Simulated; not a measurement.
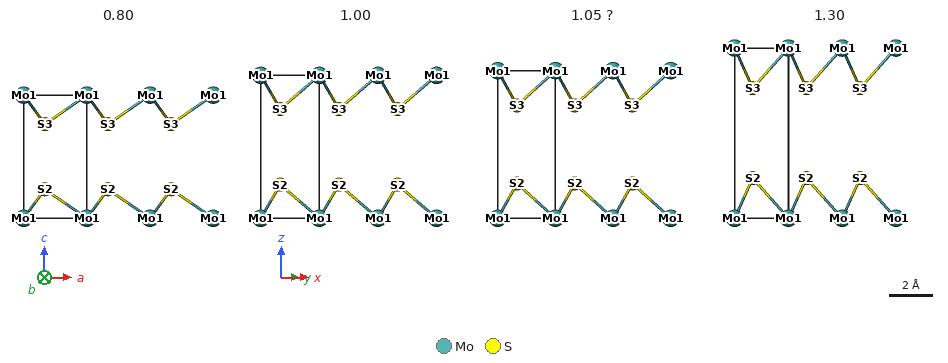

Energy scan for a crystal of MoS2 (P-6m2), in which the ratio of the cell's length along z to its lengths across, counted as 1 for the reference, is changed at fixed volume (a c/a path), with the atoms kept at their fractional coordinates. x, y and z are the Cartesian axes of the input. Style: ball-and-stick. Shown: the cell of the calculation, repeated 3 × 2 × 1 with one cell outlined, along the b axis.

All numbers below come from an electronic-structure code, DFT PBE+D3(BJ), scalar-relativistic, plane waves, PAW. (plane-wave cutoff 420 eV; k-point mesh 12 × 12 × 6; occupations gaussian; smearing width 0.05 eV; no spin polarisation). Energies (free energies at the smearing named) are counted from the relaxed crystal.

| axial ratio over its reference value | energy change (meV/atom) |
| --- | --- |
| 0.80 | 299 |
| 0.85 | 171 |
| 0.92 | 47 |
| 0.96 | 11 |
| 1.00 | 0 |
| 1.05 | ? |
| 1.10 | 63 |
| 1.20 | 233 |
| 1.30 | 488 |

### One row is withheld. What is its energy?

A straight line between the two neighbours gives 32 meV/atom. A cubic through the four nearest rows (0.96, 1.00, 1.10, 1.20) gives, with Lagrange weights, (−0.2790)(11) + (0.8437)(0) + (0.4821)(63) + (−0.0469)(233) = 16 meV/atom. The calculation gives 16 meV/atom, so the cubic is right to the digits shown and the straight line 16 meV/atom too high, as the curve bends upwards here.

The whole profile:

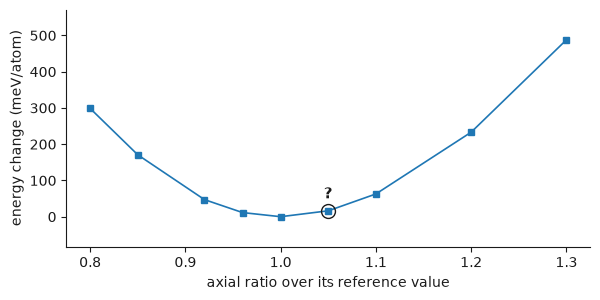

Time and hardware: 9 of the runs behind this (PBE+D3(BJ) single point; inputs of 3 atoms) needed 1.7 to 2.6 s of wall time each (median 1.8 s), on one thread of AMD EPYC 9R45 (Zen 5). Launch command: `dft run input.yaml --threads 1 --pin off --max-ram 2560MiB --backend cpu --events-out ev --progress --plain --runs-dir out`. The hosts were shared, so the times are rough. The program was a development build.
